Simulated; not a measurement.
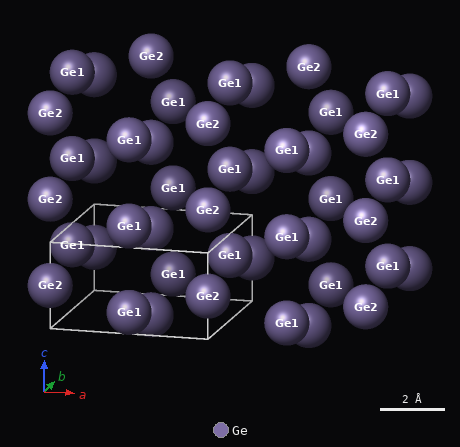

This is a symmetric starting cell of Ge. The picture is a spheres-only view of the conventional cell (2 times the calculation's cell), repeated 2 × 1 × 3 with one cell outlined, seen slightly off an axis. Lengths and directions refer to the drawn axes.

All numbers below come from DFT PBEsol, scalar-relativistic, plane waves, PAW. (plane-wave cutoff 420 eV; k-point mesh 16 × 16 × 16; occupations gaussian; smearing width 0.1 eV; no spin polarisation)

The variant: The cell is strained by +4.2 % along c and −4.8 % across it (volume −5.6 %), the atoms keeping their fractional coordinates. No relaxation follows. The starting cell wasn't computed here and needn't be at equilibrium, so the pressure needn't be due to the change alone.

Q: What is the effect?

A: The pressure is 5.1 GPa (not all of it need come from the change, since the unchanged cell can be under pressure at this level too). The principal stresses (compression positive) are 1.2 GPa along c and 7.0 GPa across it. All forces vanish by symmetry. Near-neighbour distances before and after: Ge–Ge 2.795 → 2.912 Å, Ge–Ge 2.668 → 2.556 Å. The space group stays I4_1/amd (No. 141).

The changed structure in the same view:

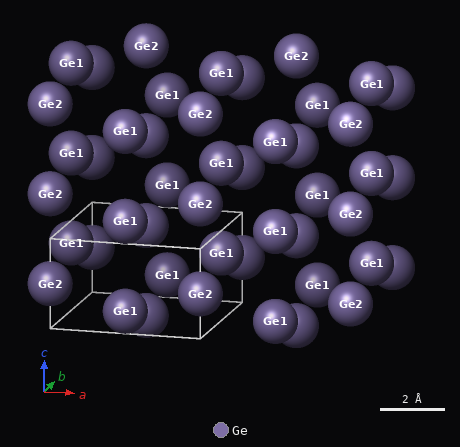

The PBEsol single point behind this (2 atoms in its input) took 20 s (wall time) on one thread (processor not recorded). Command: `dft run input.yaml --threads 1 --pin off --max-ram 1331MiB --backend cpu --events-out ev --progress --plain --runs-dir out`. The program was a development build.
